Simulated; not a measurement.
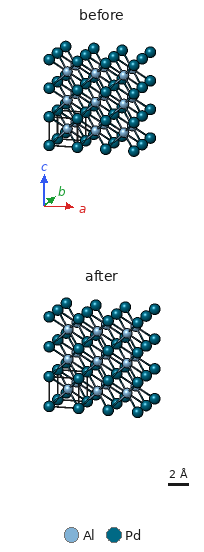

The structure of crystalline AlPd (a generated structure, set up in Pm-3m) (coarse preliminary run) before (top) and after (bottom) a relaxation, at one scale.

A ball-and-stick model of the cell of the calculation, repeated 3 × 2 × 3 with one cell outlined, seen slightly off an axis.

Case: Sc → Al on all its sites, cell and atoms relaxed.

Method: DFT PBE, scalar-relativistic, plane waves, PAW. Set-up: plane-wave cutoff 420 eV; k-point mesh 6 × 6 × 6; occupations gaussian; smearing width 0.1 eV; no spin polarisation; cell and atoms relaxed; force threshold 0.05 eV/Å; at most 60 steps.

Q: Summarise the run.

A: Over 1 accepted move (2 points after the start) the energy falls by 0.253 eV per cell of the calculation. All forces vanish by symmetry, so only the cell relaxes. Pressure: 26.37 GPa at the start and 0.01 GPa at the end. At 1 point the geometry stayed and the basis and grid were re-selected for the new cell (energy shift of 2.1 meV per cell of the calculation at most each time). No atom moves by more than 0.005 Å relative to the cell. Cell: a = b = c 2.949 → 3.076 Å (+4.3 %). Volume +13.5 %. Some distances before and after: Al–Pd 2.554 → 2.664 Å. The space group stays Pm-3m (No. 221). The run took roughly 4 core-seconds on a shared host.
